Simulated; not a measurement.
System: Ge$_{31}$As (cell with a defect).

Input file:

```
crystal:
  lattice:
    - [5.7596317158, -5.7596317158, -5.7596317158]
    - [-5.7596317158, -5.7596317158, 5.7596317158]
    - [-5.7596317158, 5.7596317158, -5.7596317158]
  atoms:
    - { symbol: As, position: [0.25, 0.5, 0.75] }
    - { symbol: Ge, position: [0.25, 0.75, 0.5] }
    - { symbol: Ge, position: [0.25, 0.0, 0.25] }
    - { symbol: Ge, position: [0.0, 0.5, 0.0] }
    - { symbol: Ge, position: [0.25, 0.25, 0.0] }
    - { symbol: Ge, position: [0.0, 0.75, 0.75] }
    - { symbol: Ge, position: [0.0, 0.0, 0.5] }
    - { symbol: Ge, position: [0.75, 0.5, 0.25] }
    - { symbol: Ge, position: [0.0, 0.25, 0.25] }
    - { symbol: Ge, position: [0.75, 0.75, 0.0] }
    - { symbol: Ge, position: [0.75, 0.0, 0.75] }
    - { symbol: Ge, position: [0.5, 0.5, 0.5] }
    - { symbol: Ge, position: [0.75, 0.25, 0.5] }
    - { symbol: Ge, position: [0.5, 0.75, 0.25] }
    - { symbol: Ge, position: [0.5, 0.0, 0.0] }
    - { symbol: Ge, position: [0.5, 0.25, 0.75] }
    - { symbol: Ge, position: [0.0, 0.25, 0.5] }
    - { symbol: Ge, position: [0.0, 0.5, 0.25] }
    - { symbol: Ge, position: [0.0, 0.75, 0.0] }
    - { symbol: Ge, position: [0.75, 0.25, 0.75] }
    - { symbol: Ge, position: [0.0, 0.0, 0.75] }
    - { symbol: Ge, position: [0.75, 0.5, 0.5] }
    - { symbol: Ge, position: [0.75, 0.75, 0.25] }
    - { symbol: Ge, position: [0.5, 0.25, 0.0] }
    - { symbol: Ge, position: [0.75, 0.0, 0.0] }
    - { symbol: Ge, position: [0.5, 0.5, 0.75] }
    - { symbol: Ge, position: [0.5, 0.75, 0.5] }
    - { symbol: Ge, position: [0.25, 0.25, 0.25] }
    - { symbol: Ge, position: [0.5, 0.0, 0.25] }
    - { symbol: Ge, position: [0.25, 0.5, 0.0] }
    - { symbol: Ge, position: [0.25, 0.75, 0.75] }
    - { symbol: Ge, position: [0.25, 0.0, 0.5] }
basis:
  ecutwfc: 420
  xc_grid: 2
kpoints:
  mp_grid: { grid: [3, 3, 3], shift: [0.0, 0.0, 0.0] }
hamiltonian:
  xc: pbe
scf:
  occupations: { method: gaussian, width: 0.1 }
output:
  forces: true
  stress: false
  eigenvalues: true
  write_density: true
  write_potential: true
  elf: true
  volumetric_format: npy
relax:
  adjacent_minimum: "off"
  f_tol: 0.025
  max_steps: 45
```

Run with:

```sh
dft run input.yaml --threads 4 --pin off --max-ram 10240MiB --backend cpu --events-out ev --progress --plain --runs-dir out
```

The fields are those of the run's last geometry, not of the input's.

Computed without spin polarisation.

The calculation used an electronic-structure code, DFT PBE, scalar-relativistic, plane waves, PAW.

**What will maps of the electron localisation function show?**

Ge–Ge (2.49 Å): the ELF peaks at about 0.75 between the atoms.
Ge–As (2.54 Å): the ELF peaks at about 0.75 between the atoms.

**Does the calculation give a band gap?**

It has no gap at the Fermi level at this level of theory.

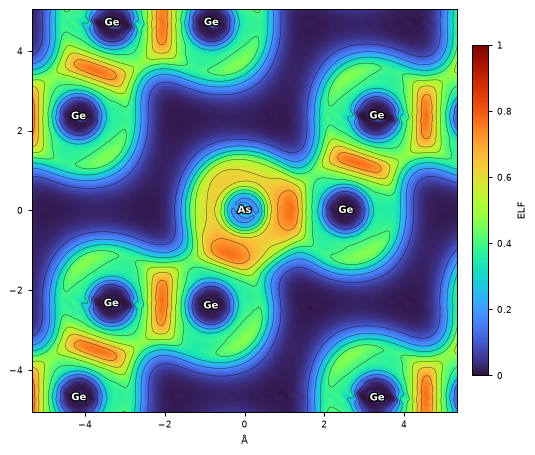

Computed electron localisation function on the (011̄) plane of the calculation cell. 

Core electrons are frozen (PAW), and the valence fields are smoothed inside the atomic spheres.

Run time: the PBE relaxation behind this (32 atoms in its input) took 61 s (wall time) on 4 threads of virtual AMD Turin (Zen 5), with a peak memory of 3.5 GiB. The host was shared, and the program was a development build.
